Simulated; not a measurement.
# Single-point calculation of HgSe

HgSe (2 atoms in the cell), computed with DFT, PBEsol, all-electron LAPW, scalar-relativistic; levels and slopes on a fine mesh, independent-particle optical spectra, no spin polarisation (unnamed code).

The structure derives from an entry of the Crystallography Open Database. It belongs to a series of runs on one base structure; here: unnamed-code LAPW in place of Elk.

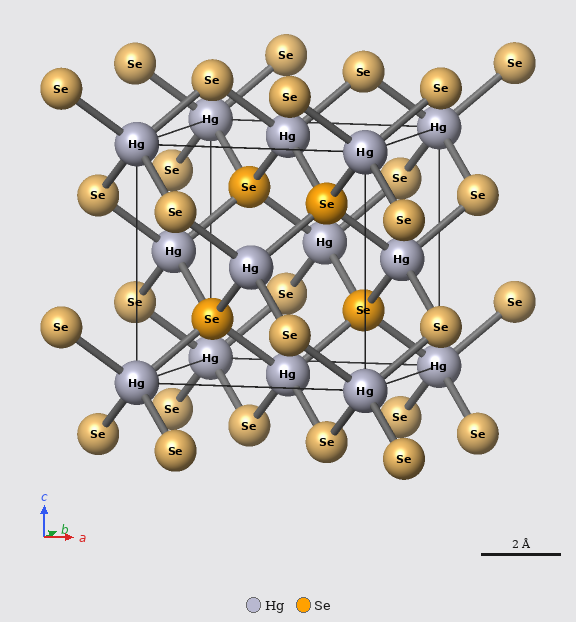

The structure (ball-and-stick view of the cell 4 times as large as that of the calculation, set on its symmetry axes, seen slightly off an axis; neighbours outside the cell are drawn fainter).

## Results in brief

| quantity | value |
| --- | --- |
| outcome | converged |
| space group (tolerance 0.01 Å) | F-43m (216) |
| electrons in bands | 68 |
| free energy | −599765.6353 eV |
| Fermi energy | 10.354 eV |
| pressure | 1.56 GPa |
| largest force (length of the vector) | under 0.001 eV/Å |
| hardware | 1 thread of Intel Xeon (Granite Rapids), 64 GiB of memory available, shared host |
| wall time | 42 s |
| peak memory | 0.45 GiB |

## Notes

The program warns: the optical spectrum is taken on partly filled bands. Spin–orbit coupling is left out, which matters for Hg.

## Input file
```yaml
crystal:
  lattice:
    - [0.0, 3.039, 3.039]
    - [3.039, 0.0, 3.039]
    - [3.039, 3.039, 0.0]
  atoms:
    - { symbol: Hg, position: [0.0, 0.0, 0.0] }
    - { symbol: Se, position: [0.75, 0.75, 0.75] }
kpoints:
  mp_grid: { grid: [6, 6, 6] }
scf:
  occupations: { method: fermi_dirac, width: 0.0272 }
hamiltonian:
  xc: pbesol
  pseudopotentials: { kind: all_electron, lapw: { basis_error: 0.001 } }
output:
  forces: true
  stress: true
  eigenvalues: true
  eigenstates:
    nscf_kmesh: { grid: [12, 12, 12] }
    de_dk: true
    e_range: [-14, 14]
  optics:
    e_range: [0, 20]
    de: 0.2
    sigma: 0.15
    bands: { spectra_wanted_up_to: 20 }
    nscf_kmesh: { grid: [12, 12, 12] }
    drude_damping: 0.19
checkpoint:
  write: ck
  write_wavefunctions: false
```

Launch command:
```bash
dft run input.yaml --threads 1 --pin off --max-ram 3072MiB --backend cpu --events-out ev --progress --plain --runs-dir out
```

## Log
```
LAPW: plane waves up to 8.541 Å⁻¹, error target 1.0e-3 eV per atom; small_component_spin mean_spin; Se in spheres of 1.257 Å, 24 of its electrons in bands, Dirac shells []; Hg in spheres of 1.375 Å, 44 of its electrons in bands, Dirac shells [] (how accurate: hamiltonian.pseudopotentials.lapw.basis_error, Limitations)
Engine: dft, x86_64-unknown-linux-gnu
Pseudopotentials: kind: all_electron
Pseudopotential: Hg, LAPW, valence charge 44, lapw/all_electron/scalar/gaussian/Hg, Koelling and Harmon's equation, gaussian nucleus
Pseudopotential: Se, LAPW, valence charge 24, lapw/all_electron/scalar/gaussian/Se, Koelling and Harmon's equation, gaussian nucleus
Functional definition: PBEsol
  exchange = pbesol_x
  correlation = pbesol_c
Crystal: 2 atoms, lattice volume = 56.133 Å³
Basis set: ecut = 277.9163077201866 eV, 609 PW (Γ), exchange–correlation at level 2
Bands: 41, of which v1, the nominal top of the filled ones, is band 34 counted from 1 (33 counted from 0)
Symmetry: 24 space group operations
Space group: F-43m (ITA 216), of the structure as read, at distance tolerance 3.8e-5 Å
k-points: 16 of 216 (time reversal used)
Non-local potential: Hg, projectors of the file, none
Non-local potential: Se, projectors of the file, none
Initial density: superposition of atomic densities (chi_scale 0.1, normalization cell, long waves kept (reshape's long-wave potential 0.00 eV rms))
Initial wavefunctions: plane waves of lowest kinetic energy (no species holds an atomic orbital)
Functional: x = pbesol(κ = 0.804, μ = 0.12345679012345678), c = pbesol(β = 0.046)
iter 1 solved again at ethr=1.01e-3 eV; its pass at ethr=1.00e-1 eV (dr2=6.86e-1 eV) is discarded
SCF iter   1: F=—  HF=-599765.946642 eV  |F-HF|=—  |Δ(HF+E_count)|=         —  Δρ=2.52e-2  dr2=6.87e-1  ethr=1.01e-3  ⟨swp⟩=2.1  Hψ=4048  notcnv=0
preconditioner: auto → none  [insulator: Δε(μ)=0.870 eV  Ē_g=13.250 eV  σ=0.027 eV  W_gap=0.67  n_scr=14 (ndim 8)  ℏωp=21.0 eV  f_vac=0.333  D(μ)=0.23/eV (n_scr^D=0)  ε∞_Penn≈3.5]
iter 2 solved again at ethr=4.15e-5 eV; its pass at ethr=1.01e-3 eV (dr2=2.82e-2 eV) is discarded
SCF iter   2: F=—  HF=-599765.684742 eV  |F-HF|=—  |Δ(HF+E_count)|=   2.62e-1  Δρ=7.01e-3  dr2=2.83e-2  ethr=4.15e-5  ⟨swp⟩=2.0  Hψ=3439  notcnv=0
SCF iter   3: F=—  HF=-599765.637173 eV  |F-HF|=—  |Δ(HF+E_count)|=   4.76e-2  Δρ=4.05e-3  dr2=7.91e-3  ethr=4.15e-5  ⟨swp⟩=2.1  Hψ=2017  notcnv=0
SCF iter   4: F=—  HF=-599765.635449 eV  |F-HF|=—  |Δ(HF+E_count)|=         —  Δρ=1.08e-3  dr2=4.86e-4  ethr=1.16e-5  ⟨swp⟩=2.0  Hψ=1905  notcnv=0
the basis was enlarged: its passes take 42.0 KiB over the memory plan, 1 of 1 planned eigensolver slots
SCF iter   5: F=—  HF=-599765.635341 eV  |F-HF|=—  |Δ(HF+E_count)|=   1.09e-4  Δρ=1.34e-4  dr2=5.25e-6  ethr=7.15e-7  ⟨swp⟩=2.0  Hψ=1905  notcnv=0
SCF iter   6: F=—  HF=-599765.635342 eV  |F-HF|=—  |Δ(HF+E_count)|=   1.63e-6  Δρ=3.00e-5  dr2=3.76e-7  ethr=7.73e-9  ⟨swp⟩=2.1  Hψ=1907  notcnv=0
SCF iter   7: F=—  HF=-599765.635342 eV  |F-HF|=—  |Δ(HF+E_count)|=   2.07e-7  Δρ=5.53e-6  dr2=1.01e-8  ethr=5.53e-10  ⟨swp⟩=3.0  Hψ=1969  notcnv=0
SCF iter   8: F=—  HF=-599765.635342 eV  |F-HF|=—  |Δ(HF+E_count)|=   2.95e-8  Δρ=1.28e-6  dr2=6.63e-10  ethr=1.49e-11  ⟨swp⟩=3.0  Hψ=2003  notcnv=0
SCF iter   9: F=-599765.635342 eV  HF=-599765.635342 eV  |F-HF|=6.98e-10  |Δ(HF+E_count)|=   1.51e-9  Δρ=1.17e-7  dr2=8.98e-12  ethr=8.98e-12 (applied; sched 1.00e-12)  ⟨swp⟩=2.9  Hψ=1923  notcnv=0
SCF 1 converged in 9 iterations: F = -599765.635342 eV  dr2 = 8.98e-12
```

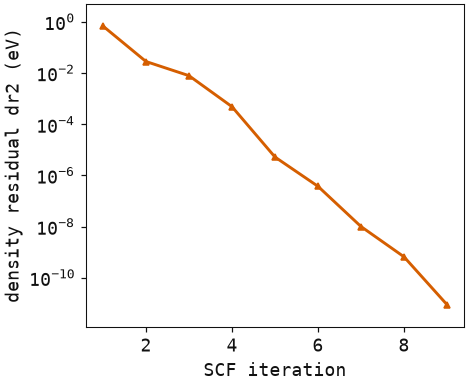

Convergence of the self-consistent field: density residual dr2 against the SCF iteration. The residual falls at every step.

```
NSCF: frozen V_eff on 72 k-points
NSCF: frozen V_eff on 72 k-points
SCF converged after 9 iterations
Free energy (F): -599765.635342 eV
Harris-Foulkes:  -599765.635342 eV  (|F-HF|=6.98e-10)
Internal energy: -599765.634860 eV  (E = F + TS)
E sigma→0 (E₀):  -599765.635101 eV
Entropy (-TS):   -0.000482 eV (-0.241 meV/atom)
Fermi energy:    10.354384 eV
--- Per-component energies (eV) ---
  E_band       = -6526.034991
  E_kinetic    = 678146.784218
  E_xc         = -12339.141622
  E_electrostatic = -1265573.277457  (all electrons and nuclei)
  E_smearing   = -0.000482  (= −TS)
  E_closure    = 0.000000  (closes the sum)
  E_atoms      = -599760.826423  (free atoms, spherical and without spin; not in F)
  Σ components = -599765.635342   (vs F -599765.635342, Δ=0.00e0)
  Basis errors (estimates in eV, not in F): energy 4.4e-4 per atom: plane waves 3.9e-4 (2.3e-4 summed), levels above the bands 1.0e-181, relativity 4.8e-8, radial functions 4.1e-5, core shells 3.2e-8; eigenvalues (radial functions only) 1.5e-6; not estimated: angular momenta, meshes, grids; target (lapw.basis_error) 1.0e-3; muffin-tin radii Se 1.257 Å, Hg 1.375 Å
--- Forces (eV/Å), atoms counted from 1 ---
  atom   1  Hg     0.00000000    -0.00000000     0.00000000
  atom   2  Se    -0.00000000     0.00000000     0.00000000
  max |Σ_I F_I| component: 5.55e-17 eV/Å
--- Stress (GPa, compression-positive) ---
        1.560058       0.000000      -0.000000
        0.000000       1.560058       0.000000
       -0.000000       0.000000       1.560058
  P = ⅓ Tr σ = 1.5601 GPa (15.601 kbar)
--- Band table (eV; the first three rows and the last of 16) ---
  k-point 0: bands = ["-334.2302", "-334.2302", "-334.2277", "-334.2277", "-334.2277", "-197.1233", "-136.7875", "-136.7875", "-136.7875", "-104.2029", "-82.1511", "-82.1511", "-82.1511", "-82.1497", "-82.1497", "-82.1497", "-82.1481", "-52.6157", "-52.6157", "-52.6157", "-37.2195", "-37.2195", "-37.2195", "-37.2161", "-37.2161", "-3.1702", "3.1484", "3.1484", "3.1484", "3.9027", "3.9027", "9.3064", "10.3355", "10.3355", "10.3355", "15.7586", "15.7586", "15.7586", "18.6551", "21.6579", "21.6579"]
  k-point 1: bands = ["-334.2302", "-334.2302", "-334.2277", "-334.2277", "-334.2277", "-197.1233", "-136.7875", "-136.7875", "-136.7875", "-104.2029", "-82.1511", "-82.1511", "-82.1511", "-82.1497", "-82.1497", "-82.1497", "-82.1481", "-52.6158", "-52.6157", "-52.6157", "-37.2195", "-37.2195", "-37.2195", "-37.2160", "-37.2160", "-3.0537", "3.2004", "3.2004", "3.2027", "3.8999", "3.8999", "7.9885", "10.0648", "10.0648", "11.1066", "15.3388", "16.1139", "16.1139", "19.9120", "20.5019", "20.5019"]
  k-point 2: bands = ["-334.2302", "-334.2302", "-334.2277", "-334.2277", "-334.2277", "-197.1233", "-136.7875", "-136.7875", "-136.7875", "-104.2029", "-82.1511", "-82.1511", "-82.1511", "-82.1497", "-82.1497", "-82.1497", "-82.1481", "-52.6160", "-52.6158", "-52.6158", "-37.2196", "-37.2195", "-37.2195", "-37.2160", "-37.2160", "-2.8097", "3.2888", "3.2888", "3.5319", "3.9215", "3.9215", "6.1056", "9.5768", "9.5768", "11.3947", "16.2220", "16.5000", "16.5000", "19.4048", "20.7797", "20.7797"]
  k-point 15: bands = ["-334.2302", "-334.2302", "-334.2277", "-334.2277", "-334.2277", "-197.1233", "-136.7875", "-136.7875", "-136.7875", "-104.2029", "-82.1511", "-82.1511", "-82.1511", "-82.1497", "-82.1497", "-82.1497", "-82.1481", "-52.6161", "-52.6159", "-52.6159", "-37.2197", "-37.2195", "-37.2195", "-37.2160", "-37.2160", "-2.5184", "3.4048", "3.5732", "3.7253", "3.9383", "4.4636", "5.0452", "7.6541", "7.9079", "13.6909", "14.4420", "17.4891", "17.9201", "20.3955", "22.6302", "22.7609"]
--- Fermi surface from the table of eigenstates not read: on its mesh, or on one of the eight of every second point, the electrons fill whole bands (an insulator's do; a metal wants a denser output.eigenstates.nscf_kmesh) ---
```
